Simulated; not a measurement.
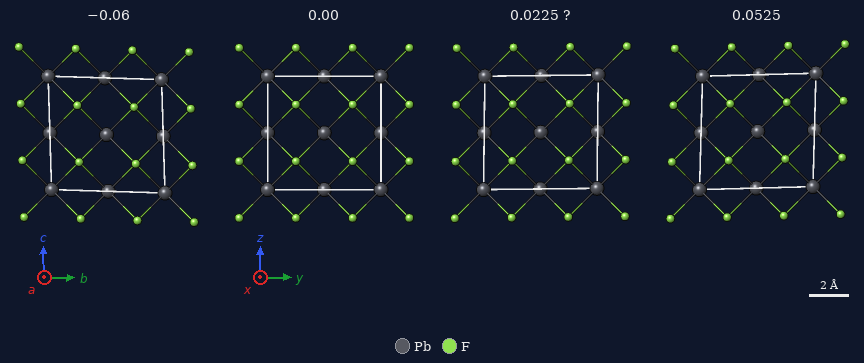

Energy scan for solid PbF2 (Fm-3m), in which the cell is strained in shear in the yz plane, with the atoms kept at their fractional coordinates. x, y and z are the Cartesian axes of the input. A ball-and-stick model of the conventional cell (4 times the calculation's cell), seen along the a axis. Lengths and directions refer to the drawn axes.

These are results of DFT r2SCAN, scalar-relativistic, plane waves, PAW, not measurements. Settings: plane-wave cutoff 500 eV; k-point mesh 8 × 8 × 8; occupations gaussian; smearing width 0.05 eV; no spin polarisation. Energies (free energies at the smearing named) are counted from the cell as listed in its source, which wasn't relaxed.

```
engineering shear strain  ΔE (meV/atom)
                 −0.0600           6.28
                 −0.0300           1.56
                  0.0000           0.00
                  0.0075           0.09
                  0.0150           0.38
                  0.0225              ?
                  0.0375           2.44
                  0.0450           3.52
                  0.0525           4.80
```

Fill in the missing row.

A straight line between the two neighbours gives 1.07 meV/atom. A cubic through the four nearest rows (0.0075, 0.0150, 0.0375, 0.0450) gives, with Lagrange weights, (−0.3000)(0.09) + (1.0000)(0.38) + (0.5000)(2.44) + (−0.2000)(3.52) = 0.87 meV/atom. The calculation gives 0.87 meV/atom, so the cubic is right to the digits shown and the straight line 0.20 meV/atom too high, as the curve bends upwards here.

The whole profile:

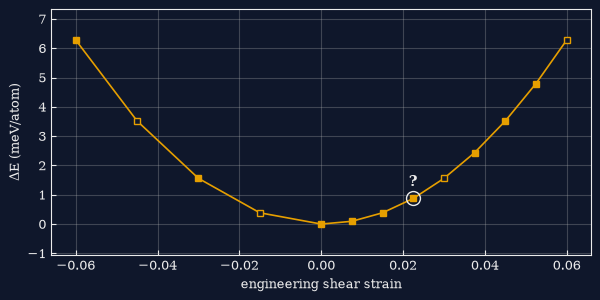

Run times: 8 of the runs behind this (r2SCAN single point; inputs of 3 atoms) took 4.9 to 7.9 s of wall time each (median 6.3 s), on one thread of Arm Neoverse V1 or virtual AMD Turin (Zen 5). Launch command: `dft run input.yaml --threads 1 --pin off --max-ram 2560MiB --backend cpu --events-out ev --progress --plain --runs-dir out`. The hosts were shared, so the times are rough. The program was a development build.
